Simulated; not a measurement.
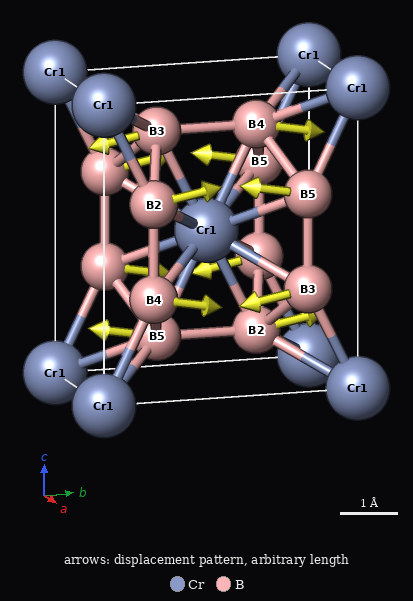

One vibrational mode of a crystal of CrB4 at the zone centre. Displacements are drawn as yellow arrows; their common scale and sign are arbitrary. Style: ball-and-stick. Shown: the conventional cell (2 times the calculation's cell), slightly off an axis. Lengths and directions refer to the drawn axes.

These are results of DFT PBE, scalar-relativistic, plane waves, PAW, not measurements.

Input
```yaml
crystal:
  lattice:
    - [-1.4282147372, 2.3725507971, 2.740448856]
    - [1.4282147372, -2.3725507971, 2.740448856]
    - [1.4282147372, 2.3725507971, -2.740448856]
  atoms:
    - { symbol: Cr, position: [0.0, 0.0, 0.0] }
    - { symbol: B, position: [0.8540129644, 0.6580123731, 0.1960005913] }
    - { symbol: B, position: [0.1459870356, 0.3419876269, 0.8039994087] }
    - { symbol: B, position: [0.5379882183, 0.3419876269, 0.1960005913] }
    - { symbol: B, position: [0.4620117817, 0.6580123731, 0.8039994087] }
basis:
  ecutwfc: 420
kpoints:
  mp_grid: { grid: [16, 16, 16] }
hamiltonian:
  xc: pbe
scf:
  occupations: { method: fermi_dirac, width: 0.15 }
output:
  eigenvalues: true
phonons:
  method: dfpt
  eigenvectors: true
```

Launched with:
```bash
dft run input.yaml --threads 1 --pin off --max-ram 2560MiB --backend cpu --events-out ev --progress --plain --runs-dir out
```

The frequencies depend somewhat on the k-mesh and the smearing.

### Describe the mode and give its frequency.

This is the A_g mode at 679 cm⁻¹, optical level 8 of 12, counted from below, Raman-active by symmetry. The Cr atoms stay at rest; atoms of one kind move against one another, with no net shift of their sublattice; it stretches the B–B bonds (1.86 Å).

Cost: the PBE phonon run behind this took 6.8 min (wall time) on one thread of AMD EPYC 9R45 (Zen 5), with a peak memory of 2.1 GiB. The host was shared, so the time is rough. The program was a development build.
